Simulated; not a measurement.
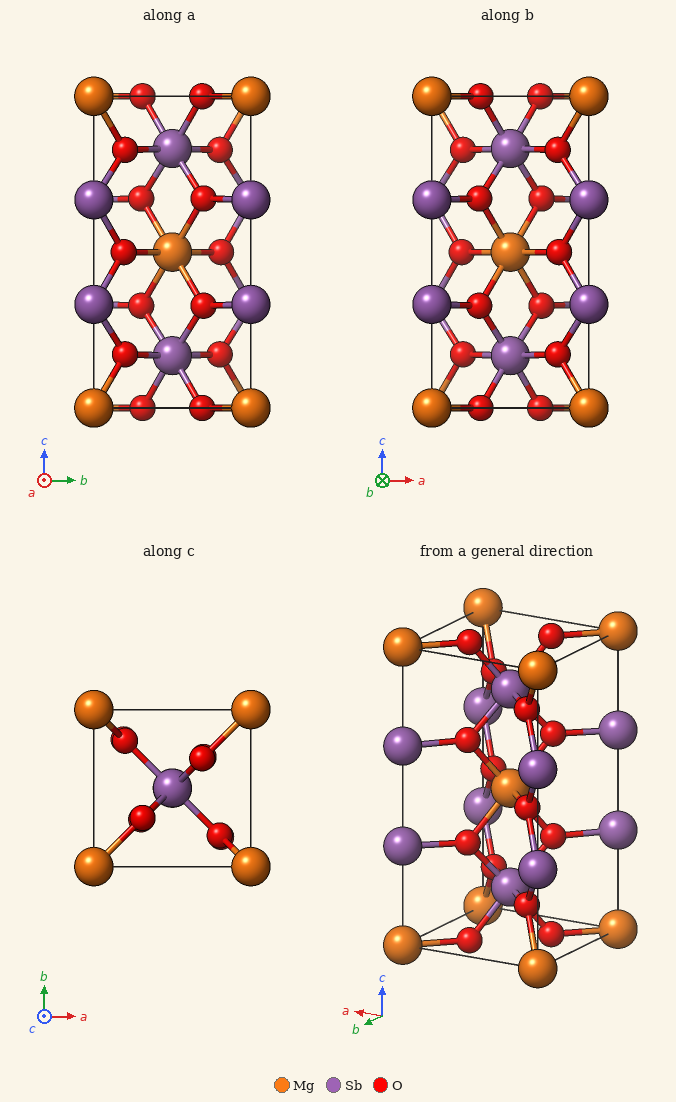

Ball-and-stick model, viewed along the a axis, along the b axis, along the c axis and from a general direction. The conventional unit cell is drawn as a box.

Cell: a = 4.667 Å, b = 4.667 Å, c = 9.263 Å, α = 90.00°, β = 90.00°, γ = 90.00°.

The bonds drawn are Mg–O up to 2.60 Å, O–Sb up to 2.49 Å (cut-off distances).

Work out the formula from the picture.

MgSb2O6. The cell holds 2 Mg, 4 Sb, 12 O, counting shared atoms by their share.

Space group?

P4_2/mnm (No. 136), with Mg on 2a, Sb on 4e, O on 8j and O on 4f.

What are the neighbours of Sb?

Each Sb has six O in a distorted octahedral arrangement at about 2.0 Å.

To which atoms is each Mg bonded?

Each Mg has six O in a distorted octahedral arrangement at about 2.0 Å.

In how many dimensions do the bonds extend?

The bonds build a three-dimensional framework.

Its origin is a structure listed in the Materials Project. Earlier steps of the study may have refined or changed the cell and positions. It went into a calculation with the program.

Timing: the PBE0 single point behind this (18 atoms in its input) took 1.8 min of wall time on one NVIDIA H100 GPU, with 4 threads of AMD EPYC 7R13 (Zen 3). The host was shared with other jobs. The program was a development build.
